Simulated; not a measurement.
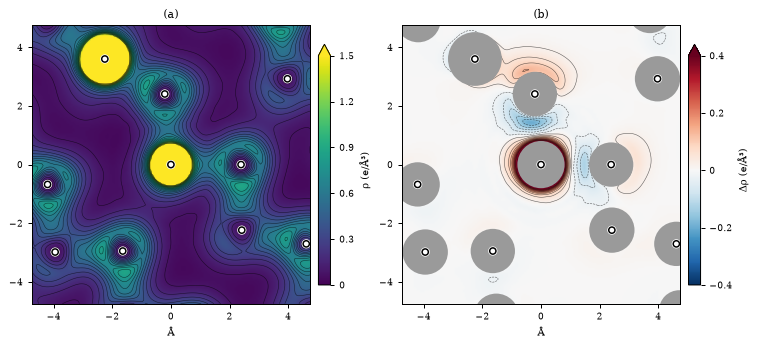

A point defect in Si4P4Ru, in a 36-site supercell (relaxed): (a) valence pseudo-density and (b) its difference from the perfect crystal, on a plane through the defect site (centre) and two of its neighbours; periodic copies of the defect may show near the edges. Circles mark nuclei; grey discs cover the cores in (b).

Host space group P1; k mesh 2×2×1, Gaussian smearing of 0.05 eV; spin-polarised. The host cell comes from a database of computed structures, not from a measurement. Periodic copies of the defect are only 8.0 Å apart, so its states may overlap. The defect started at one place with small seeded moments; other sites and spin states weren't tried.

Computed with DFT PBE, scalar-relativistic, plane waves, PAW.

### Which defect is it: interstitial Li, a phosphorus vacancy or As on a silicon site?

As on a silicon site: the site holds an atom whose density differs from that of its host twins. Counted by group (filled d shells left out), the cell holds 1 valence electron more than the perfect one, and no moment. The electron count is odd, yet no moment remains: both spins share partly filled bands (by smearing, or filled at some k-points only), which isn't shown to be the ground state.

Run times: 2.3 min (neutral defect) and 5.2 s (perfect supercell), on 4 threads of Arm Neoverse V2 (shared host).
